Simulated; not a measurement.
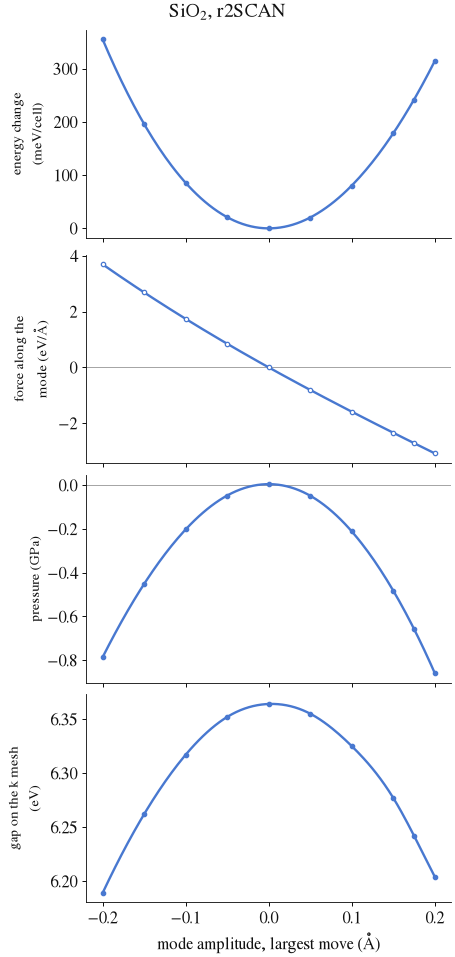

Computed with an electronic-structure code: a normal mode of the cell frozen into a crystal at growing amplitude, by plane-wave density functional theory with PAW datasets, free energies less that of the undisturbed cell, pressure positive in compression; scalar-relativistic. Level: r2SCAN, no spin polarisation.

- wave cutoff: 500 eV
- k mesh: 6×6×6
- occupations: Gaussian
- smearing width: 0.05 eV
- k shift: (0, 0, 0) (mesh steps)
- start: relaxed

The given structure:
```
CELL_PARAMETERS angstrom
3.97848 2.29698 2.61617
-3.97848 2.29698 2.61617
0.00000 -4.59395 2.61617
ATOMIC_POSITIONS crystal
Si 0.71533 0.28467 0.50000
Si 0.50000 0.71533 0.28467
Si 0.28467 0.50000 0.71533
O 0.30958 0.69042 0.50000
O 0.50000 0.30958 0.69042
O 0.69042 0.50000 0.30958
O 0.00000 0.33396 0.66604
O 0.66604 0.00000 0.33396
O 0.33396 0.66604 0.00000
```

Displacement pattern for amplitude 1 (x, y, z for each atom, in the order of the cell):
| atom | x | y | z |
| --- | --- | --- | --- |
| Si1 | −0.31 | 0.00 | 0.00 |
| Si2 | 0.18 | 0.28 | −0.04 |
| Si3 | 0.18 | −0.28 | 0.04 |
| O4 | 1.00 | 0.00 | 0.00 |
| O5 | 0.21 | −0.45 | 0.35 |
| O6 | 0.21 | 0.45 | −0.35 |
| O7 | −0.54 | −0.06 | 0.18 |
| O8 | −0.54 | 0.06 | −0.18 |
| O9 | −0.43 | 0.00 | 0.00 |

Figure. Energy change, force along the mode, pressure and gap on the k mesh against mode amplitude for SiO₂, space group R32 (No. 155).

The energy rises on both sides of the starting structure, which is therefore the lowest of these points. The energy change is 355.1 meV/cell at mode amplitude −0.200 Å and 314.4 meV/cell at 0.200 Å; the lowest computed point is at mode amplitude 0.000 Å (0.0 meV/cell), in a single well. The force along the mode falls from 3.69 eV/Å at mode amplitude −0.200 Å to −3.08 eV/Å at 0.200 Å, and changes sign near 0.000 Å. The pressure goes from −0.786 GPa at mode amplitude −0.200 Å to −0.859 GPa at 0.200 Å, not monotonically, with a high of 0.005 GPa at 0.000 Å. The gap on the k mesh stays open and runs from 6.189 eV at mode amplitude −0.200 Å to 6.204 eV at 0.200 Å, with its largest value, 6.364 eV, at 0.000 Å.

Run times: 10 of the runs behind this (r2SCAN single point; inputs of 9 atoms) took 7.3 to 18 s of wall time each (median 13 s), on 2 threads of AMD EPYC 9R45 (Zen 5). Launch command: `dft run input.yaml --threads 2 --pin off --max-ram 5120MiB --backend cpu --events-out ev --progress --plain --runs-dir out`. The hosts were shared with other jobs. The program was a development build.
